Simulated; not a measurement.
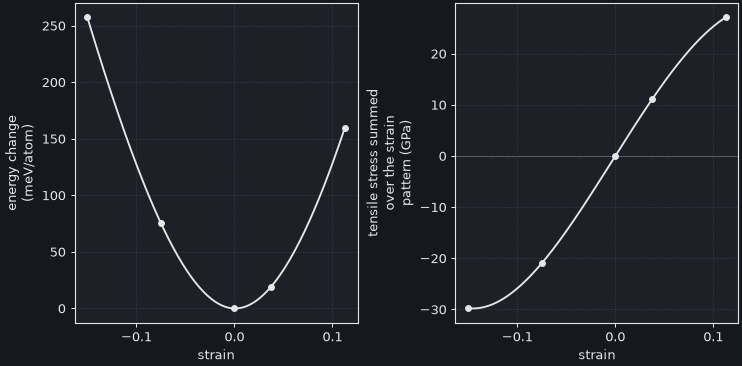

The picture above shows the energy change and tensile stress summed over the strain pattern against strain for HfN, space group F-43m (No. 216).

Starting cell:
```yaml
crystal:
  lattice:
    - [0.00000, 2.45773, 2.45773]
    - [2.45773, 0.00000, 2.45773]
    - [2.45773, 2.45773, 0.00000]
  atoms:
    - { symbol: Hf, position: [0.00000, 0.00000, 0.00000] }
    - { symbol: N, position: [0.75000, 0.75000, 0.75000] }
```

How it was computed, with an electronic-structure code: homogeneous strain of a crystal along one Voigt pattern with engineering shear, fractional coordinates fixed, by plane-wave density functional theory with PAW datasets, free energies less that of the undisturbed cell; scalar-relativistic. Level: PBE, no spin polarisation.

- wave cutoff: 420 eV
- k mesh: 22×22×22
- occupations: Gaussian
- smearing width: 0.15 eV
- k shift: (0, 0, 0) (mesh steps)
- start: relaxed
- strain pattern: (1, -1, 0, 0, 0, 0) (xx yy zz yz xz xy with engineering shear)

Does the undistorted structure sit at the bottom of the curve?

Yes: the energy rises on both sides of the starting structure, which is therefore a minimum along this path.

What does the tensile stress summed over the strain pattern do across the range?

It rises from −29.7 GPa at strain −0.1500 to 27.1 GPa at 0.1125, and changes sign near 0.000.

Note: no spin polarisation, a magnetic state may lie lower.

Timing: 5 of the runs behind this (PBE single point; inputs of 2 atoms) took 13 s to 1.8 min of wall time each (median 69 s), on one thread of Arm Neoverse V2. Launch command: `dft run input.yaml --threads 1 --pin off --max-ram 2560MiB --backend cpu --events-out ev --progress --plain --runs-dir out`. The hosts were shared, so the times are rough. The program was a development build.
